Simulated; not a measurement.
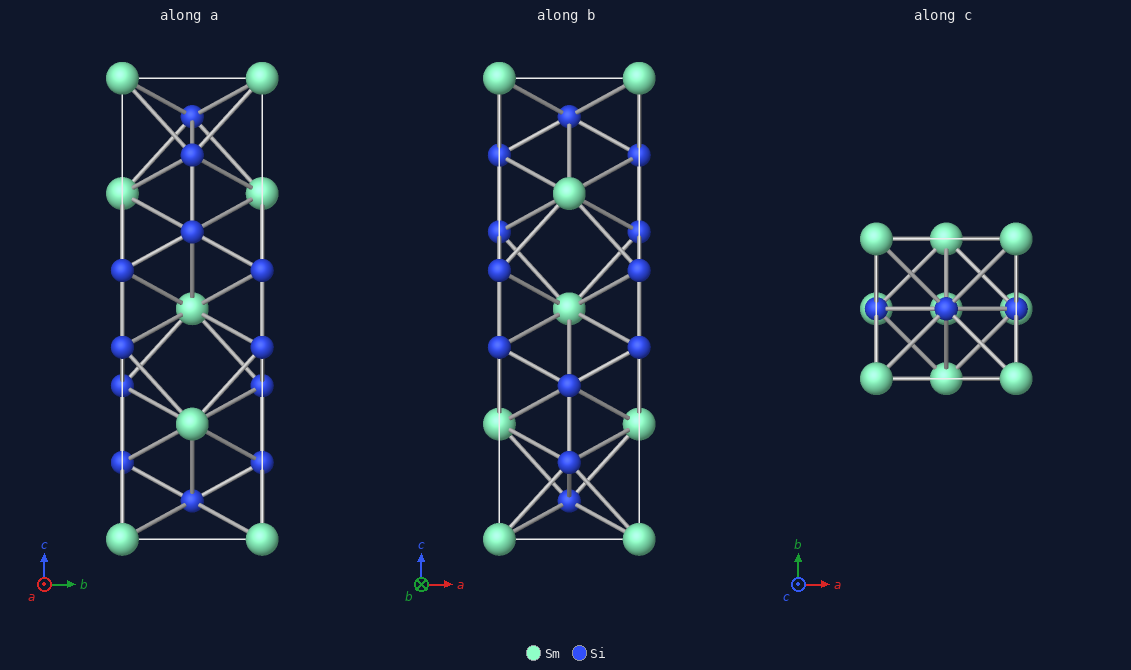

The figure gives a ball-and-stick picture of the atoms, viewed along the a axis, along the b axis and along the c axis. The edges of the conventional unit cell are marked.

Bonding distances used: Si–Si up to 2.58 Å, Si–Sm up to 3.79 Å (cut-off distances).

The composition is SmSi$_{2}$.

Question: Which atoms are bonded to Sm?

Answer: Twelve Si.

Question: What extended units do the bonds make?

Answer: The bonds build a three-dimensional framework.

Source of the structure: a structure as deposited in the Crystallography Open Database. Earlier steps of the study may have refined or changed the cell and positions. It was run through an electronic-structure code as a DFT input.

At this level of theory the cell isn't at rest (compressed, at 10 GPa), so its distances can differ from those at equilibrium, the more so the softer the solid.

Time and hardware: the run behind this (6 atoms in its input) took 3.4 min on 2 threads (processor not recorded). The program was a development build.
